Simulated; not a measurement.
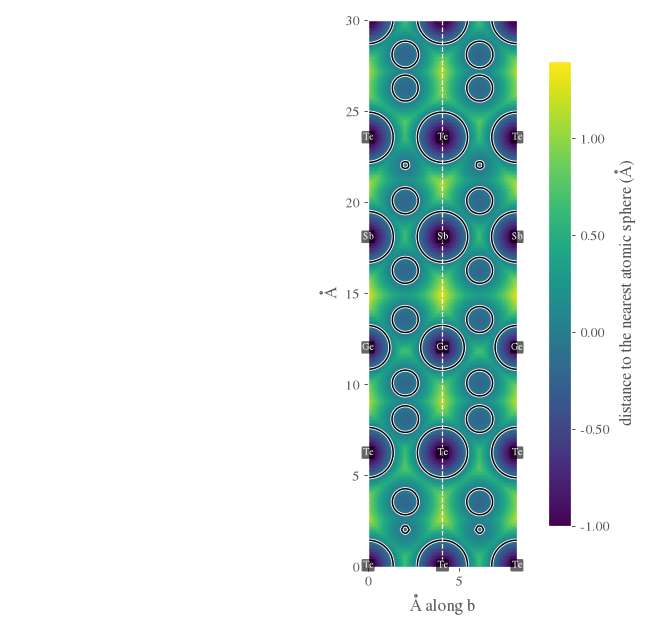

Map of the distance to the nearest atomic sphere in GeSbTe₃ (R3m), computed on the section x = 0.000 (parallel to b and c; the dashed line is one cell). The black line marks the spheres' surfaces; positive values are empty space; unlabelled circles belong to atoms above or below the section.

Hard-sphere model; covalent radii (Cordero): Ge 1.20 Å, Sb 1.39 Å, Te 1.38 Å.

Source of the atomic positions: the end point of a relaxation with the program, DFT PBE+D3(BJ), scalar-relativistic, plane waves, PAW.

```
CELL_PARAMETERS angstrom
4.08318 0.00000 0.00000
-2.04159 3.53614 0.00000
0.00000 0.00000 30.01453
ATOMIC_POSITIONS crystal
Ge 0.33333 0.66667 0.06754
Sb 0.33333 0.66667 0.26980
Te 0.00000 0.00000 0.00236
Te 0.00000 0.00000 0.20843
Te 0.66667 0.33333 0.11854
Ge 0.00000 0.00000 0.40087
Sb 0.00000 0.00000 0.60313
Te 0.66667 0.33333 0.33570
Te 0.66667 0.33333 0.54176
Te 0.33333 0.66667 0.45188
Ge 0.66667 0.33333 0.73421
Sb 0.66667 0.33333 0.93646
Te 0.33333 0.66667 0.66903
Te 0.33333 0.66667 0.87509
Te 0.00000 0.00000 0.78521
```

> Where is the largest hole in this section, and how large is it?

At 0.000, 0.000, 0.497 (fractional), where the distance reaches 1.34 Å; it is enclosed by 6 Te (then 1 Ge + 1 Sb) in an octahedral arrangement. It is the largest hole of the crystal.

> How much of the crystal lies outside the spheres?

About 64 % of the cell's volume, and 66 % of this section's area.

> What can pass through?

The largest sphere that fits anywhere has a diameter of 2.67 Å; the largest that can travel through the crystal, about 1.6 Å.

Time and hardware: the PBE+D3(BJ) cell relaxation behind this (5 atoms in its input) took 6.2 min of wall time on 2 threads of Arm Neoverse V2, with a peak memory of 1.1 GiB. Command: `dft run input.yaml --threads 2 --pin off --max-ram 5120MiB --backend cpu --events-out ev --progress --plain --runs-dir out`. The host was shared, and the program was a development build.
